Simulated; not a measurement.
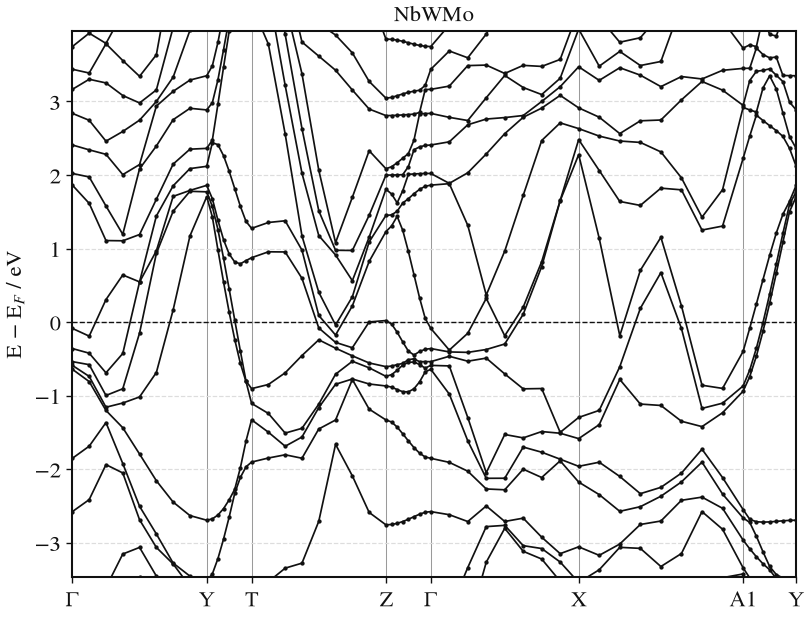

Band structure of NbWMo, space group Fmm2 (No. 42), 3 atoms in the primitive cell (a = 7.18 Å, b = 6.99 Å, c = 2.78 Å, α = 82.40°, β = 75.00°, γ = 22.60°). Level of theory: PBEsol, all-electron LAPW, no spin polarisation, no spin-orbit coupling, 10×10×10 k mesh, Fermi-Dirac smearing of 0.05 eV. Energies are counted from the Fermi level. The path runs straight from each named point to the next.

A metal: bands cross the Fermi level along this path. At Γ the nearest levels lie 0.09 eV below and 1.86 eV above the Fermi level.

Spin-orbit coupling is left out, which matters for W. The cell is at −7 GPa in this functional. The cell comes from a database of computed structures, and whether it is the stable form of this composition wasn't checked. Bands are joined in order of energy, so crossings between the computed points show as kinks or gaps. In reduced coordinates of the cell that was run, Y is (0.5, 0, 0.5), T is (1, 0.5, 0.5), Z is (0.5, 0.5, 0), X is (0, 0.388, 0.388) and A1 is (0.5, 0.139, 0.639).

Time and hardware: the PBEsol band structure behind this (3 atoms in its input) took 2.1 min of wall time on 2 threads of Arm Neoverse V2, with a peak memory of 1.1 GiB. The host was shared, so the time is rough. The program was a development build.
